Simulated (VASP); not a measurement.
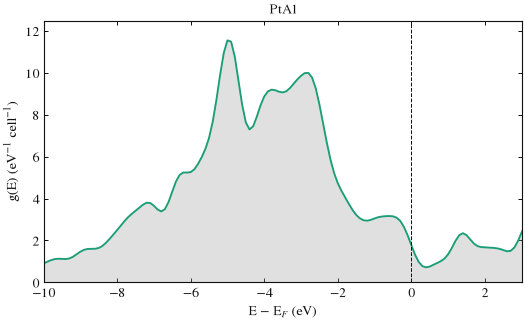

Density of states. Energies are counted from the Fermi level. The DOS curve is built from the levels of the k mesh with Gaussians 0.55 eV wide, which also blur the band edges; ripples of that width can come from the mesh.

System: PtAl, space group P2_13, 8 atoms in the cell.

```cif
data_structure
_symmetry_space_group_name_H-M 'P 1'
_symmetry_Int_Tables_number 1
_cell_length_a 4.8679
_cell_length_b 4.8679
_cell_length_c 4.8679
_cell_angle_alpha 90.000
_cell_angle_beta 90.000
_cell_angle_gamma 90.000
_cell_volume 115.35
loop_
_atom_site_label
_atom_site_type_symbol
_atom_site_fract_x
_atom_site_fract_y
_atom_site_fract_z
_atom_site_occupancy
Al1 Al 0.84415 0.84415 0.84415 1
Al2 Al 0.65585 0.15585 0.34415 1
Al3 Al 0.34415 0.65585 0.15585 1
Al4 Al 0.15585 0.34415 0.65585 1
Pt1 Pt 0.15404 0.15404 0.15404 1
Pt2 Pt 0.34596 0.84596 0.65404 1
Pt3 Pt 0.65404 0.34596 0.84596 1
Pt4 Pt 0.84596 0.65404 0.34596 1
```

Level of theory: r2SCAN, VASP PAW PBE potentials, release 64 (Al, Pt), no spin polarisation, no spin-orbit coupling, 8×8×8 k mesh, 520 eV cutoff, Methfessel-Paxton smearing of 0.1 eV; code VASP 6.6.1.

Metal or insulator, and how many states lie at the Fermi level?

It is a metal. The density of states is about 1.8 per eV and cell at the Fermi level (mean within 0.1 eV) and changes fast nearby: within 0.3 eV it runs from 0.77 to 2.9 per eV and cell.

The PAW data sets were made with another functional. Spin-orbit coupling is left out, which matters for Pt. The cell was derived from a database entry in an earlier step, so it needn't be the measured one.

Timing: the r2SCAN band structure behind this (8 atoms in its input) took 4.3 min of wall time on 4 MPI ranks of Intel Xeon Platinum 8488C (Sapphire Rapids). Command: `mpirun -np 4 vasp_std > vasp.out`. The host was shared with other jobs, which can slow a run.
